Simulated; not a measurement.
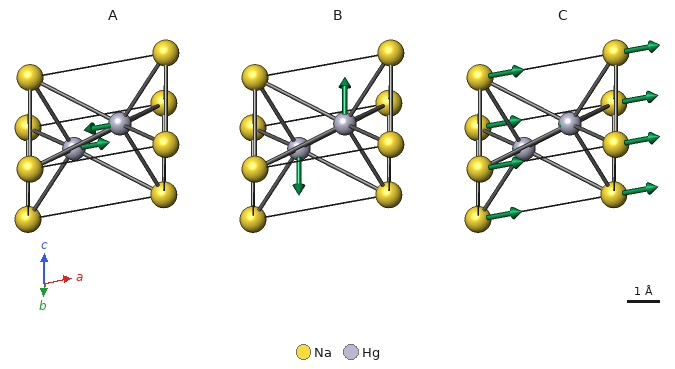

Modes of a crystal of NaHg₂ at 0.98 times its rest volume, space group P6/mmm (No. 191), at the zone centre (one member of each degenerate set). Displacements are drawn as green arrows; their common scale and sign are arbitrary. A ball-and-stick model of the cell of the calculation, seen from a free direction.

Computed with DFT LDA, scalar-relativistic, plane waves, PAW.

The frequencies depend somewhat on the k-mesh and the smearing.

**Give the symmetry species and the selection rules of each.**

A is E₂g, Raman-active by symmetry (108 cm⁻¹). B is B₁g, silent by symmetry (neither infrared- nor Raman-active) (35 cm⁻¹). C is E₁u, infrared-active by symmetry (146 cm⁻¹). The crystal has a centre of inversion, so no mode is both. In a metal the free carriers screen the infrared response.

Cost: a run of the LDA phonon calculation behind this took 4.4 min (wall time) on one thread of Arm Neoverse V2, with a peak memory of 1.6 GiB. The host was shared, so the time is rough. The program was a development build.
